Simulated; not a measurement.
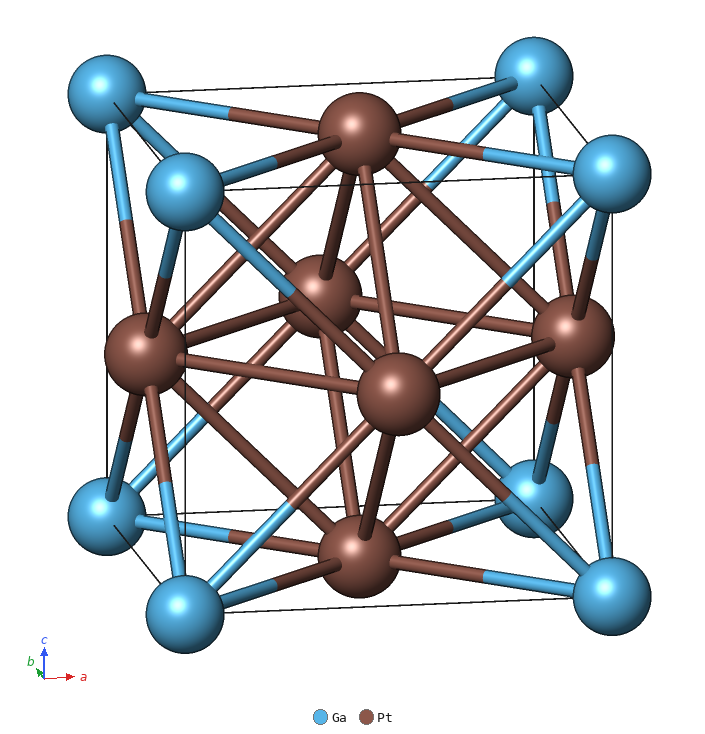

The crystal in a ball-and-stick representation, seen slightly off an axis. The conventional unit cell is drawn as a box.

Question: Which compound is drawn?

Answer: GaPt₃. The cell holds 1 Ga, 3 Pt, counting shared atoms by their share.

Question: Which Bravais lattice does it have?

Answer: Primitive cubic.

Question: Give the space group.

Answer: Pm-3m (No. 221), with Ga on 1a and Pt on 3c.

Question: Which known structure type is this?

Answer: Cu₃Au (L1₂) type.

Question: Does the bonding give isolated units, chains, sheets or a framework?

Answer: The bonds build a three-dimensional framework.

Its origin is a structure listed in the Materials Project. The cell was then strained or its atoms displaced on purpose. The program was used for an electronic-structure calculation on it.

At this level of theory the run's own cell isn't at rest (compressed, at 7 GPa), so its distances can differ from those at equilibrium, the more so the softer the solid.

The PBE single point behind this (4 atoms in its input) took 19 s on one thread of Intel Xeon at 2.5 GHz (Skylake/Cascade Lake), with a peak memory of 0.46 GiB. The host was shared with other jobs. The program was a development build.
